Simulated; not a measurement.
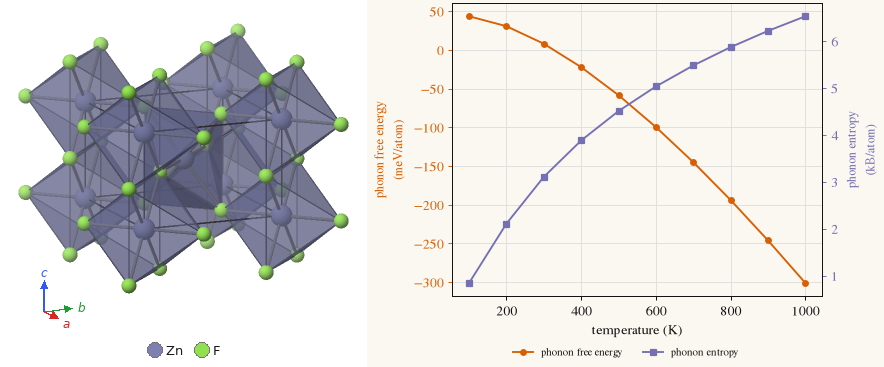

Method: plane-wave density functional theory, PAW datasets, Gaussian smearing 0.05 eV: harmonic lattice thermodynamics at fixed volume from displacements in the supercell given; kB is Boltzmann's constant. Level: PBEsol, no spin polarisation.

- PAW set: soft_2
- wave cutoff: 420 eV
- symmetry use: detected
- k mesh of unit cell: 6×6×8
- supercell: (2, 2, 2)

Cell as given: a = 4.718 Å, b = 4.718 Å, c = 3.128 Å, α = 90.00°, β = 90.00°, γ = 90.00°; 6 atoms.

Figure. Phonon free energy and phonon entropy against temperature for ZnF₂, space group P4_2/mnm (No. 136). The conventional cell is drawn beside the plot.

The phonon free energy falls from 44 meV/atom at temperature 100 K to −301 meV/atom at 1000 K. The phonon entropy rises from 0.840 kB/atom at temperature 100 K to 6.533 kB/atom at 1000 K. The zero point phonon energy is 46 meV/atom.

Time and hardware: the PBEsol phonon run behind this took 11 min of wall time on 4 threads of Arm Neoverse N1, with a peak memory of 4 GiB. The host was shared with other jobs. The program was a development build.
